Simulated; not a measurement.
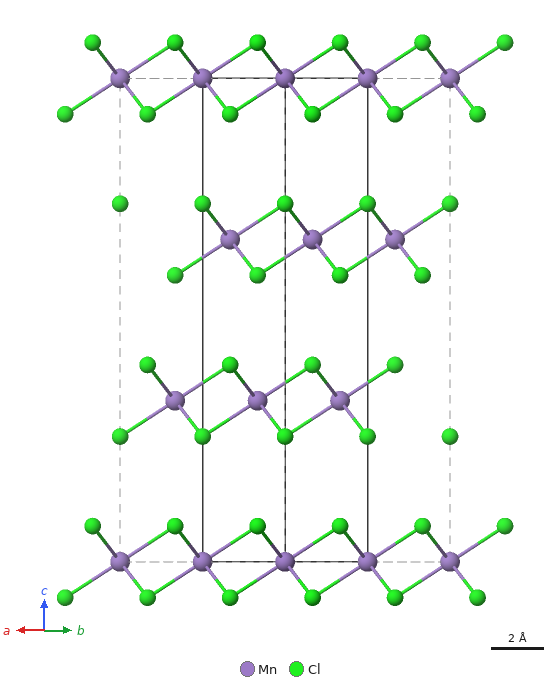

The structure above is drawn in ball-and-stick style and viewed along [110]. Solid lines give the conventional unit cell, repeated here 2×2×1 times. Some neighbours outside the box are added.

Cell parameters: a = 3.693 Å, b = 3.693 Å, c = 18.745 Å, α = 90.00°, β = 90.00°, γ = 120.00°.

Treated as bonds: Cl–Mn up to 3.13 Å (cut-off distances).

The composition is MnCl$_{2}$.

> Which Bravais lattice does it have?

Rhombohedral (trigonal R) lattice; the crystal system is trigonal.

> What is Mn bonded to?

Each Mn has six Cl in an octahedral arrangement at about 2.5 Å.

> Describe the bonded network.

The contacts within bonding distance build MnCl2 layers parallel to (001).

Provenance: a structure as deposited in the Crystallography Open Database. It was relaxed with DFT PBE+D3(BJ), scalar-relativistic, plane waves, PAW under a constraint or pressure on the cell, so some stress remains.

Time and hardware: the run behind this (3 atoms in its input) needed 2.3 min of wall time on one thread (processor not recorded). The program was a development build.
